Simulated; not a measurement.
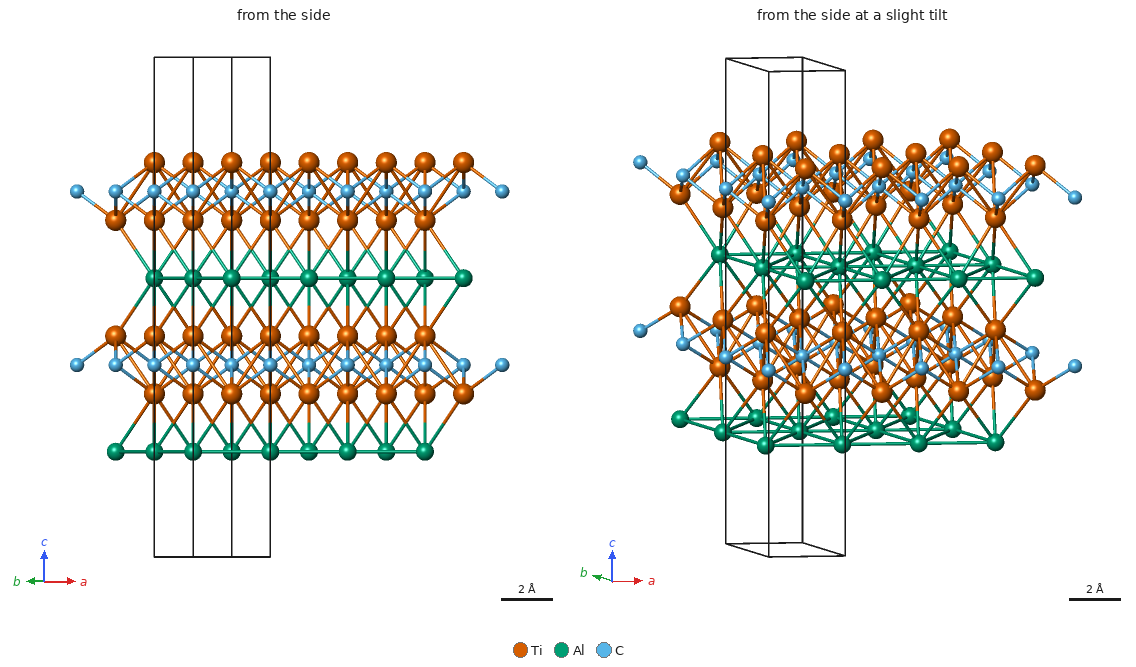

A ball-and-stick picture of a periodic slab, seen from the side and from the side at a slight tilt. The surface normal points up in side views; the box is the simulation cell. 4×3 cells are drawn in the plane, with atoms at the edges repeated.

The cell holds 4 Ti, 2 Al, 2 C.

### Are the two faces alike, and what ends them?

The top face ends in Ti, the bottom face in Al. The faces differ, so the slab can carry a dipole.

### How far does the slab extend along the normal?

About 11 Å from the lowest to the highest atom, with about 8 Å of vacuum to the next image.

### How are the atomic planes stacked?

Eight planes: Ti / C / Ti / Al / Ti / C / Ti / Al.

The initial geometry was a structure listed in the Materials Project. The crystal was then opened or pressed together across a cut. It was the input of a calculation with the program.

Cost: the PBEsol single point behind this (8 atoms in its input) needed 21 s (wall time) on 2 threads of Arm Neoverse V2, with a peak memory of 0.61 GiB. The host was shared, and the program was a development build.
